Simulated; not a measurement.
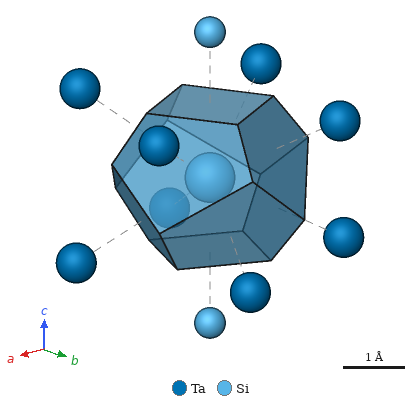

Voronoi cell (the region closer to this atom than to any other), computed from the atomic positions without radii. Central atom: Si (4a) in Ta2Si; faces take the colour of the neighbour behind them. Source: the end point of a relaxation with DFT PBE, scalar-relativistic, plane waves, PAW.

Ta2Si, space group I4/mcm (No. 140), a = 6.193 Å, b = 6.193 Å, c = 5.083 Å, α = 90.00°, β = 90.00°, γ = 90.00°

| site | Wyckoff | x | y | z |
| --- | --- | --- | --- | --- |
| Ta | 8h | 0.3367 | 0.1633 | 0.5000 |
| Si | 4a | 0.0000 | 0.0000 | 0.2500 |

How many faces does the cell have, and of which kinds?

10 faces, index ⟨0,2,8,0⟩: the ten-faced cell of a bicapped square antiprism.

What is the volume of this Voronoi cell?

13.6 Å³, against a mean of 16.2 Å³ per atom in this structure.

Tabulate the neighbours by distance and solid angle.

```
neighbour  faces  distance (Å)  solid angle (% of sphere)
       Si      2          2.54                       18.7
       Ta      8          2.64                       81.3
```

Cost: a run of the PBE cell relaxation behind this (6 atoms in its input) needed 77 s of wall time on 2 threads of Arm Neoverse V1. The command was `dft run input.yaml --threads 2 --pin off --max-ram 5120MiB --backend cpu --events-out ev --progress --plain --runs-dir out`. The host was shared with other jobs. The program was a development build.
